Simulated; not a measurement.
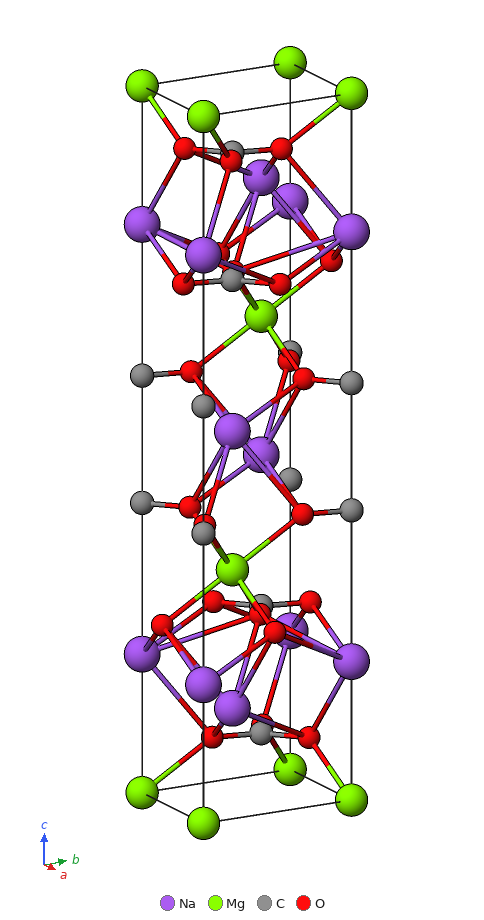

The crystal in a ball-and-stick representation, seen slightly off an axis. The edges of the conventional unit cell are marked. Cell: a = 4.98 Å, b = 4.98 Å, c = 16.54 Å, α = 90.00°, β = 90.00°, γ = 120.00°.

This is a structure as deposited in the Crystallography Open Database, scaled to 102.4 % of the listed volume, not relaxed. It was run through an electronic-structure code as a DFT input.

Question: Caption:

Answer: It has the composition Na2MgC2O6. The lattice is rhombohedral (trigonal R) and the space group R-3 (No. 148). One cell contains 6 Na, 3 Mg, 6 C, 18 O, 33 atoms in all. The Na atoms are each bonded to nine O at about 2.4 to 2.9 Å. The Mg atoms are each bonded to six O in an octahedral arrangement at about 2.1 Å. About every C there are three O in a trigonal planar arrangement at about 1.3 Å. O bonds to three Na, one C and one Mg (about 2.4 to 2.9 Å to Na, 1.3 Å to C, 2.1 Å to Mg). With all bonds counted the structure is a three-dimensional framework. Leaving out the bonds to Na, what remains is MgC2O6 layers parallel to (001).

Computational set-up: DFT, PAW plane waves, PBE, a plane-wave cutoff of 420 eV, k-points about 0.25 Å⁻¹ apart, cold smearing of 0.033 eV, no spin polarisation.

Question: What is the electronic character?

Answer: An insulator at this level, with a gap of 4.24 eV on the k-mesh.

Question: Give the Bader charge of each element.

Answer: Na +0.88 e; Mg +1.77 e; C +2.21 e; O -1.33 e.

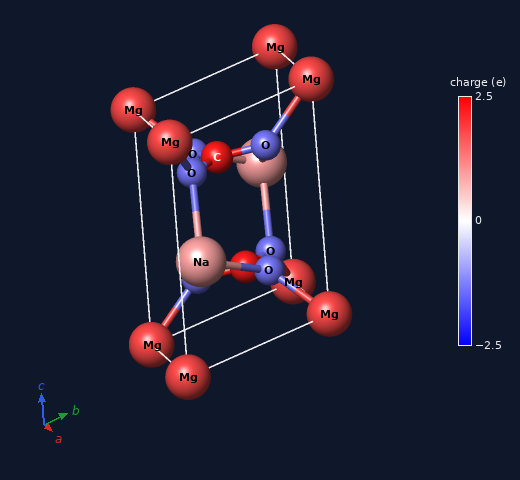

The atoms coloured by those charges. The run's cell of 11 atoms is drawn, so axes and origin can differ from the first picture.

Question: Does the calculation find this structure at rest?

Answer: No. The largest force is 0.58 eV/Å, on C. The pressure is 1.5 GPa, so the cell would expand.

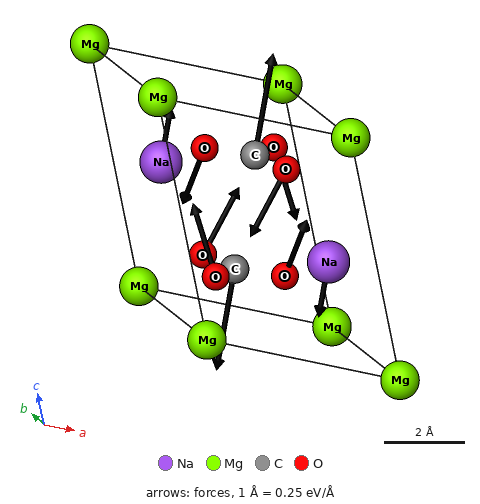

The forces as arrows. The run's cell of 11 atoms is drawn, so axes and origin can differ from the first picture.

The run behind this (11 atoms in its input) took 2.2 min (wall time) on one thread (processor not recorded). The program was a development build.
